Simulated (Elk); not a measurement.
**Ti: 7 runs along one coordinate**

System: Ti (1 atom in the cell).
Method: Kohn-Sham DFT of a periodic cell, LDA, APW+lo converged, no spin polarisation (Elk 11.2.3 (patched build)).

The 7 runs differ only in the geometry, by an even scaling of the cell at fixed fractional positions. The structure derives from an entry of the Crystallography Open Database.

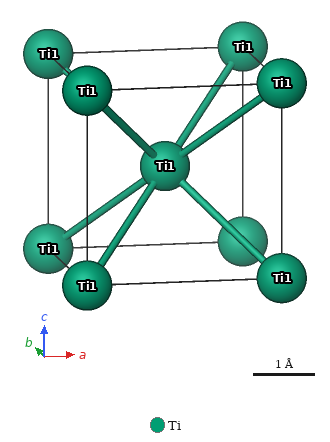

Figure 1. The structure of run 4 (ball-and-stick view of the cell 2 times as large as that of the calculation, set on its symmetry axes, seen slightly off an axis; atoms are numbered from 1 in the order of the input). An atom can appear more than once, as a periodic image.

## Input of run 4
```
tasks
  0

xctype
  3

rgkmax
  10.0

gmaxvr
  20.0

lmaxapw
  10

lmaxo
  8

nrmtscf
  1.5

nxlo
  2

lorbcnd
  .true.

nempty
  8

epspot
  1e-06

epsengy
  1e-05

maxscl
  120

stype
  3

swidth
  0.001837466

tforce
  .true.

sppath
  './'

avec
  -3.10104057051 3.10104057051 3.10104057051
  3.10104057051 -3.10104057051 3.10104057051
  3.10104057051 3.10104057051 -3.10104057051

atoms
  1
  'Ti.in'
  1
  0.0000000000 0.0000000000 0.0000000000   0.000 0.000 0.000

ngridk
  11 11 11
```

Command:
```bash
OMP_NUM_THREADS=2 elk
```

Run 5 differs from it as follows:
```diff
-  -3.10104057051 3.10104057051 3.10104057051
-  3.10104057051 -3.10104057051 3.10104057051
-  3.10104057051 3.10104057051 -3.10104057051
+  -3.12157786157 3.12157786157 3.12157786157
+  3.12157786157 -3.12157786157 3.12157786157
+  3.12157786157 3.12157786157 -3.12157786157
```

## Results, with one run withheld

```tsv
run	volume per atom (Å³)	free energy per atom, from the lowest run given (meV)
1	16.616	0.00
2	16.969	13.96
3	17.323	32.29
4	17.676	54.56
5	18.030	?
6	18.383	109.47
7	18.737	141.44
```

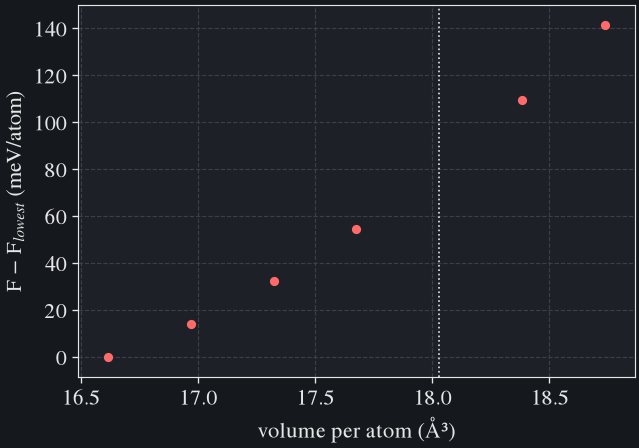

Figure 2. Free energy per atom of the runs given; the dotted line marks run 5.

What should run 5 give?

A cubic polynomial in V^(−2/3) (the Birch–Murnaghan form), fitted to the 6 runs given, misses them by at most 0.02 meV per atom. With x = V^(−2/3) − 0.14784 Å⁻², it reads F = 48.922 − 11750 x + 5.6405e+05 x² − 4.756e+05 x³ (meV per atom). At run 5 it gives 80.45 meV per atom, and the run itself gives 80.40. The fit has no minimum inside this range.

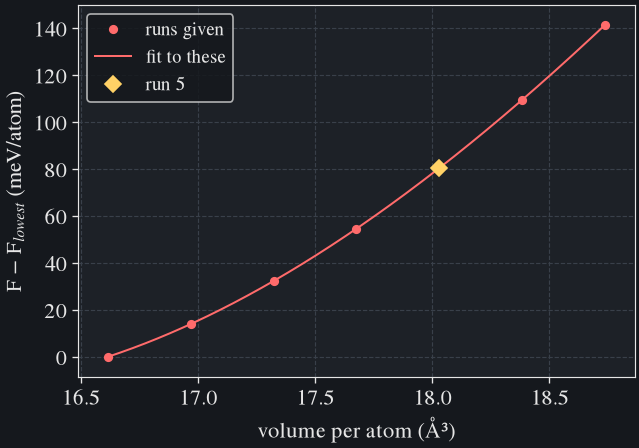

Figure 3. The fit and the withheld run.

## End of the output (run 5)
```
[...]
 electron-nuclear            :     -1761.0659898706
 Hartree                     :      230.95382238106
 Madelung                    :     -1019.5865363524
 xc potential                :     -53.339068552327
 exchange                    :     -38.513190825520
 correlation                 :     -1.8019004211016
 electron entropic           :    -0.82544383359833E-03
 total energy                :     -852.00170930499



Charges :
 core                        :    10.00000000
 valence                     :    12.00000000
 interstitial                :    1.652321167
 muffin-tins (core leakage)
  species : 1 (Ti)
   atom 1                    :    20.34767883     ( -0.7573407288E-06)
 total in muffin-tins        :    20.34767883
 total calculated charge     :    22.00000002
 total charge                :    22.00000000
 error                       :   0.2373074892E-07

┌──────────────────────────────┐
│ Self-consistent loop stopped │
└──────────────────────────────┘

Wrote STATE.OUT

Forces :
 species :    1 (Ti)
  atom :    1
   Hellmann-Feynman          :     0.00000000    0.00000000   -0.00000000
   IBS                       :     0.00000000   -0.00000000    0.00000000
   total force               :     0.00000000    0.00000000    0.00000000
   total magnitude           :     0.00000000
```

Timing: 7 timed runs behind this (LDA equation of state) took 9.3 to 10 s of wall time each (median 9.7 s), on 2 threads of Arm Neoverse V2. The hosts were shared with other jobs, which can slow a run.
